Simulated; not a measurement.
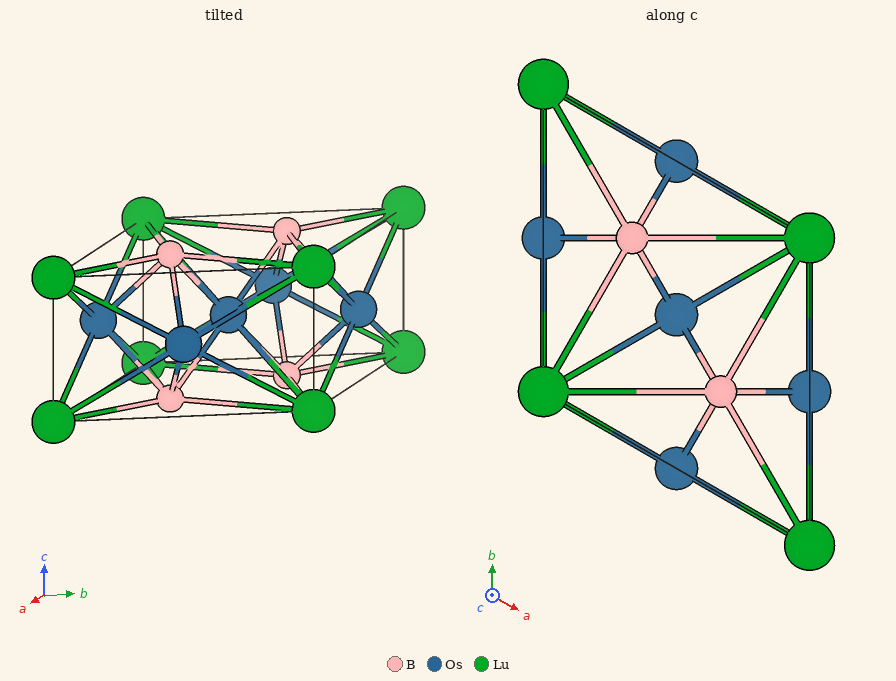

Drawn in the ball-and-stick manner and seen slightly off an axis and along the c axis. The wireframe shows the conventional unit cell. Cell: a = 5.50 Å, b = 5.50 Å, c = 3.09 Å, α = 90.00°, β = 90.00°, γ = 120.00°.

Provenance: a structure as deposited in the Crystallography Open Database, scaled to 102.2 % of the listed volume; not relaxed. It was run through an electronic-structure code as a DFT input.

### Characterise what is shown.

The formula is LuB₂Os₃. The lattice is primitive hexagonal and the space group P6/mmm (No. 191). The prototype is CeCo₃B₂ type. In the cell are 1 Lu, 2 B, 3 Os, which makes 1 formula unit. B bonds to six Os and three Lu (about 2.2 Å to Os, 3.2 Å to Lu). Not all metal-metal contacts are counted. The bonds build a three-dimensional framework.

Calculation details: DFT, PAW plane waves, PBE, spin-orbit; a cutoff energy of 420 eV, a 6×6×10 k-point grid, Fermi-Dirac smearing of 0.1 eV, no moments seeded, so the run stays non-magnetic, spinor wavefunctions.

### Is the electronic structure metallic or gapped?

A metal: bands cross the Fermi level.

### What Bader charges do the atoms carry?

Lu +1.63 e; B -0.24 e; Os -0.38 e.

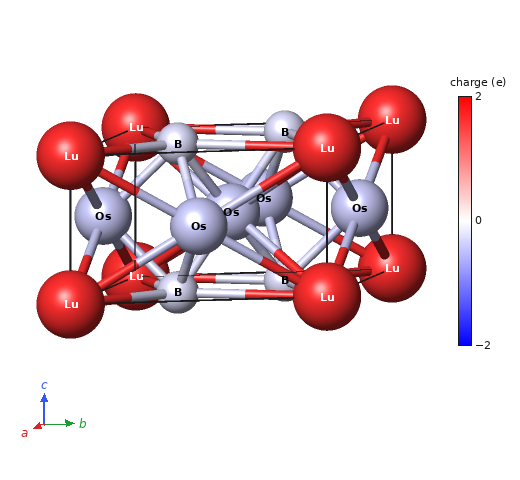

The atoms coloured by those charges. The run's cell of 6 atoms is drawn.

### Is this the optimised geometry for these settings?

No. All forces vanish to within 0.01 eV/Å. The pressure is -2.6 GPa, so the cell would contract. The stress isn't hydrostatic: its largest component is 6.3 GPa in size.

Time and hardware: the run behind this (6 atoms in its input) took 63 s of wall time on 2 threads (processor not recorded). The program was a development build.
